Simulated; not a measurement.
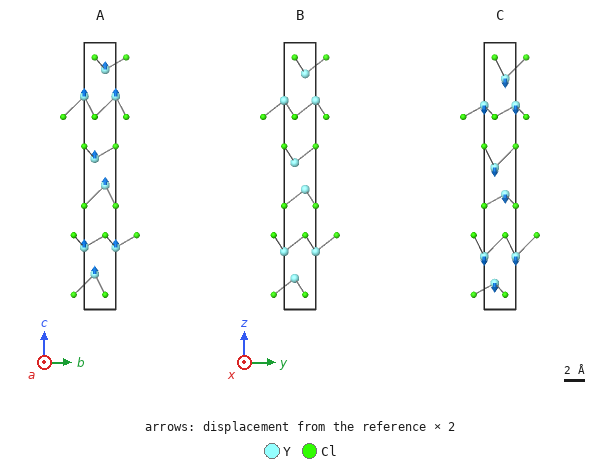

A scan of crystalline YCl (R-3m): the whole Y sublattice is shifted rigidly, along Cartesian [0 0 1], all else fixed. The picture is a ball-and-stick view of the conventional cell (3 times the calculation's cell), seen along the a axis. Blue arrows: displacements from the reference. Lengths and directions refer to the drawn axes.

Level of theory: DFT r2SCAN, scalar-relativistic, plane waves, PAW. (plane-wave cutoff 500 eV; k-point mesh 12 × 12 × 12; occupations gaussian; smearing width 0.15 eV; no spin polarisation). Energies (free energies at the smearing named) are counted from the cell as listed in its source, which wasn't relaxed.

> Rank the frames from lowest to highest energy.

Lowest first: B (the displacement 0.00 Å, 0 meV/cell), A (the displacement 0.4375 Å, 948 meV/cell), C (the displacement −0.50 Å, 1212 meV/cell). Over the whole scan: the lowest computed point lies at the displacement 0.00 Å (0 meV/cell). At the ends of the scan the energy is 1212 meV/cell (−0.50 Å) and 1212 meV/cell (0.50 Å). A fit over the points gives a curvature at zero of about 11 eV/Å² per cell. The well is symmetric. At the highest point the shortest interatomic distance is 2.47 Å, against 2.75 Å in the reference. The distortion takes the space group from R-3m to R3m.

Cost: 8 of the runs behind this (r2SCAN single point; inputs of 4 atoms) needed 67 s to 2.8 min of wall time each (median 1.7 min), on one thread of Arm Neoverse V1 or Arm Neoverse V2. Launch command: `dft run input.yaml --threads 1 --pin off --max-ram 2560MiB --backend cpu --events-out ev --progress --plain --runs-dir out`. The hosts were shared, and the program was a development build.
